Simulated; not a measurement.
# AlInAs2: single-point calculation

The run: single-point calculation of AlInAs2 (P-4m2, 8 atoms in the cell). Method and program: DFT, PBEsol, plane waves, PAW, no spin polarisation.

The structure derives from an entry of the Crystallography Open Database. Figures and captions count atoms from 1; the log counts them from 0 in places.

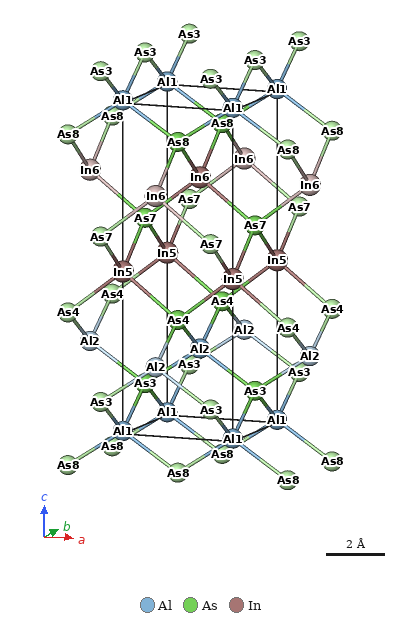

The structure as given in the input (ball-and-stick view of the cell of the calculation, seen slightly off an axis; neighbours outside the cell are drawn fainter; atoms are numbered from 1 in the order of the input). Near neighbours in the crystal (not all of them lie inside the picture): Al has 4 As at 2.48 to 2.49 Å; As has 4 Al at 2.49 Å; As has 2 Al at 2.48 Å and 2 In at 2.62 Å; In has 4 As at 2.61 to 2.62 Å; As has 4 In at 2.61 Å.

Input file
```yaml
crystal:
  lattice:
    - [4.153574587, 0.0, 0.0]
    - [0.0, 4.153574587, 0.0]
    - [0.0, 0.0, 11.7636891742]
  atoms:
    - { symbol: Al, position: [0.0, 0.0, 0.008736019] }
    - { symbol: Al, position: [0.5, 0.5, 0.241263981] }
    - { symbol: As, position: [0.0, 0.5, 0.125] }
    - { symbol: As, position: [0.5, 0.0, 0.3557281336] }
    - { symbol: In, position: [0.0, 0.0, 0.4910153295] }
    - { symbol: In, position: [0.5, 0.5, 0.7589846705] }
    - { symbol: As, position: [0.0, 0.5, 0.625] }
    - { symbol: As, position: [0.5, 0.0, 0.8942718664] }
basis:
  ecutwfc: "250 eV"
kpoints:
  mp_grid: { grid: [8, 8, 4] }
hamiltonian:
  xc: pbesol
scf:
  occupations: { method: gaussian, width: 0.1 }
output:
  forces: true
  eigenvalues: true
  stress: true
```

Machine: 2 threads of Intel Xeon @ 2.50GHz (Skylake/Cascade Lake), 189 GiB of memory available, shared host.

Launch command:
```bash
dft run input.yaml --threads 2 --pin off --max-ram 5120MiB --backend cpu --events-out ev --progress --plain --runs-dir out
```

The program's output
```
Warning: basis.ecutwfc = 250 eV is below the records' recommended 420 eV, and the density's cutoff is lower with it unless basis.ecutrho_ratio is high enough to keep the records' density cutoff: compare with a run at a higher cutoff
Engine: dft, x86_64-unknown-linux-gnu
Pseudopotentials: kind: paw
Pseudopotential: Al, paw, valence charge 3, recommended cutoff 420 eV (normal), Al.paw
Pseudopotential: As, paw, valence charge 15, recommended cutoff 420 eV (normal), As.paw
Pseudopotential: In, paw, valence charge 13, recommended cutoff 420 eV (normal), In.paw
Functional definition: PBEsol
  exchange = pbesol_x
  correlation = pbesol_c
Crystal: 8 atoms, lattice volume = 202.949 Å³
Basis set: ecut = 250 eV, 1831 PW (Γ), exchange–correlation on 48×48×128 points (8 copies of the dense FFT grid, shifted against one another)
Bands: 56, of which v1, the nominal top of the filled ones, is band 46 counted from 1 (45 counted from 0)
Symmetry: 8 space group operations
Space group: P-4m2 (ITA 115), of the structure as read, at distance tolerance 5.9e-5 Å
k-points: 45 of 256 (time reversal used)
Non-local potential: Al, projectors of the file, l = 0: 2, l = 1: 2, l = 2: 1
Non-local potential: As, projectors of the file, l = 0: 2, l = 1: 2, l = 2: 3, l = 3: 1
Non-local potential: In, projectors of the file, l = 0: 2, l = 1: 2, l = 2: 2, l = 3: 2
PAW form: soft (Blöchl's): semilocal exchange-correlation on the pseudo side does not see the compensation charge
PAW frozen core: Al, regenerated for the run's functional, and the local potential with it (the file was generated under x = pbe(κ = 0.804, μ = 0.2195149727645171), c = pbe(β = 0.06672455060314922))
PAW frozen core: As, regenerated for the run's functional, and the local potential with it (the file was generated under x = pbe(κ = 0.804, μ = 0.2195149727645171), c = pbe(β = 0.06672455060314922))
PAW frozen core: In, regenerated for the run's functional, and the local potential with it (the file was generated under x = pbe(κ = 0.804, μ = 0.2195149727645171), c = pbe(β = 0.06672455060314922))
PAW one-centre angular grid: Al, 110 points (default); XC on 64 Gauss nodes
PAW one-centre angular grid: As, 590 points (default); XC on 64 Gauss nodes
PAW one-centre angular grid: In, 590 points (default); XC on 64 Gauss nodes
Initial density: superposition of atomic densities (neutral atoms: chi_scale 0, normalization atom), corrected by the library's trained network
Initial wavefunctions: pseudopotential atomic-orbital guess
Functional: x = pbesol(κ = 0.804, μ = 0.12345679012345678), c = pbesol(β = 0.046)
SCF iter   1: F=—  HF=-31350.062140 eV  |F-HF|=—  |Δ(HF+E_count)|=         —  Δρ=1.30e-2  dr2=1.76e-1  ethr=1.77e-3  ⟨swp⟩=6.4  Hψ=9126  notcnv=0  defer=1
preconditioner: auto → Resta (q_TF=auto, 2.391 Å⁻¹)  ε∞=3.4  [insulator: Δε(μ)=0.539 eV  Ē_g=12.027 eV  σ=0.100 eV  W_gap=1.00  n_scr=56 (ndim 8)  ℏωp=18.8 eV  f_vac=0.045  D(μ)=0.00/eV (n_scr^D=0)  ε∞_Penn≈3.4]
SCF iter   2: F=—  HF=-31349.679015 eV  |F-HF|=—  |Δ(HF+E_count)|=   3.83e-1  Δρ=5.26e-3  dr2=2.71e-2  ethr=1.91e-4  ⟨swp⟩=2.0  Hψ=5258  notcnv=0  defer=187
SCF iter   3: F=—  HF=-31349.665576 eV  |F-HF|=—  |Δ(HF+E_count)|=   1.34e-2  Δρ=1.92e-3  dr2=4.75e-3  ethr=2.95e-5  ⟨swp⟩=2.0  Hψ=3718  notcnv=0  defer=142
automatic band count: iteration 3 solves 55 bands in place of 56: the levels show a gap, and the empty bands left out lie too high to hold charge; the band table lists the bands solved (type scf.n_extra_bands for more)
SCF iter   4: F=—  HF=-31349.664869 eV  |F-HF|=—  |Δ(HF+E_count)|=   7.07e-4  Δρ=4.20e-4  dr2=4.98e-4  ethr=5.17e-6  ⟨swp⟩=2.0  Hψ=2865  notcnv=0  defer=142
SCF iter   5: F=—  HF=-31349.664869 eV  |F-HF|=—  |Δ(HF+E_count)|=   1.58e-7  Δρ=1.26e-4  dr2=9.40e-5  ethr=5.41e-7  ⟨swp⟩=2.5  Hψ=3496  notcnv=0  defer=142
SCF iter   6: F=—  HF=-31349.665316 eV  |F-HF|=—  |Δ(HF+E_count)|=   4.48e-4  Δρ=5.56e-5  dr2=1.79e-5  ethr=1.02e-7  ⟨swp⟩=2.0  Hψ=2731  notcnv=0  defer=142
SCF iter   7: F=—  HF=-31349.665322 eV  |F-HF|=—  |Δ(HF+E_count)|=   5.50e-6  Δρ=1.71e-5  dr2=1.11e-6  ethr=1.94e-8  ⟨swp⟩=2.0  Hψ=2930  notcnv=0  defer=142
SCF iter   8: F=-31349.665323 eV  HF=-31349.665323 eV  |F-HF|=7.61e-8  |Δ(HF+E_count)|=   1.05e-6  Δρ=4.50e-6  dr2=7.23e-8  ethr=1.09e-10  ⟨swp⟩=7.6  Hψ=10883  notcnv=0
SCF 1 converged in 8 iterations: F = -31349.665323 eV  dr2 = 7.23e-8
  greatest PAW one-centre occupation: 1.003 electrons in one spin orbital (limit 2), on the In atom at site 5 (counted from 0), in its partial waves of l = 2
SCF converged after 8 iterations
Free energy (F): -31349.665323 eV
Harris-Foulkes:  -31349.665323 eV  (|F-HF|=7.61e-8)
Internal energy: -31349.665322 eV  (E = F + TS)
E sigma→0 (E₀):  -31349.665322 eV
Entropy (-TS):   -0.000001 eV (-0.000 meV/atom)
Fermi energy:    7.299695 eV
--- Per-component energies (eV) ---
  E_band       = -1222.428574
  E_kinetic    = 962.788810
  E_local      = -11354.913137  (includes V_loc(G=0)·N_el)
  E_nonlocal   = -1886.213501
  E_hartree    = 5708.794208
  E_xc         = -822.683404
  E_vxc        = -577.542249  (∫ρ·V_xc dr)
  E_paw        = -16289.673703  (= ΣΔE_a)
  E_vpaw       = 215.850614  (= ΣTr[D̂ρ^β])
  E_aug_tail   = -0.001337  (compensation charges beyond the density's cutoff)
  E_ewald      = -7672.139055
  E_core_change = 4.375798  (= ΣΔE_core)
  E_smearing   = -0.000001  (= −TS)
  E_closure    = -0.000000  (closes the sum)
  Σ components = -31349.665323   (vs F -31349.665323, Δ=0.00e0)
--- Forces (eV/Å), atoms counted from 1 ---
  atom   1  Al    -0.00000000     0.00000000     0.00032026
  atom   2  Al    -0.00000000     0.00000000    -0.00032026
  atom   3  As     0.00000000     0.00000000     0.00000000
  atom   4  As     0.00000000     0.00000000     0.07106308
  atom   5  In    -0.00000000     0.00000000     0.01056862
  atom   6  In    -0.00000000     0.00000000    -0.01056862
  atom   7  As     0.00000000     0.00000000     0.00000000
  atom   8  As     0.00000000     0.00000000    -0.07106308
  max |Σ_I F_I| component: 1.39e-17 eV/Å
--- Stress (GPa, compression-positive) ---
       -0.336186       0.000000      -0.000000
        0.000000      -0.336186       0.000000
       -0.000000       0.000000      -0.181286
  P = ⅓ Tr σ = -0.2846 GPa (-2.846 kbar)
--- Band table (eV; the first three rows and the last of 45) ---
  k-point 0: bands = ["-28.7345", "-28.7345", "-28.7252", "-28.7241", "-28.7136", "-28.6842", "-28.6842", "-28.6829", "-28.6774", "-28.6669", "-28.6669", "-28.6638", "-28.6638", "-28.6626", "-28.6501", "-28.6109", "-28.6025", "-28.6025", "-28.5970", "-28.5853", "-7.5321", "-7.4635", "-7.3834", "-7.3834", "-7.3270", "-7.3270", "-7.2836", "-7.2752", "-7.2750", "-7.2615", "-4.8998", "-4.1215", "-4.1044", "-2.9398", "1.2749", "3.3912", "3.5217", "4.5714", "4.5714", "5.4937", "5.4937", "5.7122", "5.7122", "6.8493", "7.0255", "7.0255", "7.5588", "8.2971", "8.8635", "9.4633", "9.4653", "10.2149", "10.2689", "11.0892", "11.0892"]
  k-point 1: bands = ["-28.7300", "-28.7300", "-28.7269", "-28.7236", "-28.7124", "-28.6822", "-28.6780", "-28.6780", "-28.6769", "-28.6633", "-28.6630", "-28.6608", "-28.6606", "-28.6606", "-28.6561", "-28.6090", "-28.5957", "-28.5957", "-28.5950", "-28.5911", "-7.5295", "-7.4593", "-7.3776", "-7.3776", "-7.3142", "-7.3142", "-7.2919", "-7.2778", "-7.2741", "-7.2578", "-4.8499", "-4.4336", "-3.7390", "-3.0587", "1.4348", "2.7052", "4.2858", "4.6017", "4.6017", "5.2710", "5.2710", "6.0112", "6.0112", "6.1658", "6.8932", "6.8932", "8.2402", "8.3236", "8.8474", "9.2557", "9.8728", "10.0137", "10.0505", "10.9044", "11.3047"]
  k-point 2: bands = ["-28.7320", "-28.7319", "-28.7319", "-28.7249", "-28.7043", "-28.6860", "-28.6812", "-28.6780", "-28.6780", "-28.6649", "-28.6622", "-28.6614", "-28.6590", "-28.6590", "-28.6479", "-28.6129", "-28.5961", "-28.5925", "-28.5925", "-28.5868", "-7.5351", "-7.4604", "-7.3843", "-7.3843", "-7.3081", "-7.3081", "-7.2941", "-7.2920", "-7.2563", "-7.2512", "-4.7423", "-4.6338", "-3.3824", "-3.3416", "1.7018", "2.2501", "4.6396", "4.6396", "4.9735", "5.1408", "5.1408", "5.4461", "6.2888", "6.2888", "6.6868", "6.6868", "8.3498", "8.7106", "8.9552", "9.4299", "9.4490", "9.8181", "10.2850", "10.5432", "11.7935"]
  k-point 44: bands = ["-28.7286", "-28.7286", "-28.7233", "-28.7166", "-28.7122", "-28.6807", "-28.6807", "-28.6743", "-28.6708", "-28.6706", "-28.6690", "-28.6602", "-28.6602", "-28.6506", "-28.6492", "-28.6092", "-28.6007", "-28.5986", "-28.5986", "-28.5823", "-7.5773", "-7.4649", "-7.4349", "-7.3304", "-7.3292", "-7.3292", "-7.3009", "-7.3009", "-7.2412", "-7.2412", "-3.1752", "-2.9243", "-2.9194", "-2.6390", "1.3807", "1.3807", "1.4922", "1.4922", "4.1294", "4.1294", "4.3219", "4.3745", "4.4350", "4.4692", "4.4692", "4.4889", "9.2601", "9.3584", "9.4008", "9.5369", "9.6690", "9.6690", "10.4537", "10.4537", "14.3132"]
```

Key numbers

- outcome: converged
- space group (tolerance 0.01 Å): P-4m2 (115)
- electrons treated: 92
- free energy: −31349.6653 eV
- Fermi energy: 7.300 eV
- gap on the k-point mesh: 0.53 eV
- pressure: −0.28 GPa
- largest force (length of the vector): 0.071 eV/Å
- wall time: 20 s (CPU time 39 s)
- peak memory: 0.49 GiB

Notes

Settings chosen away from the usual ones: basis.ecutwfc set to 250 eV (from 420). These settings are looser than, or depart from, a standard set-up, so the numbers are not reference values for this system. The program warns: the cutoff is below the recommended one.
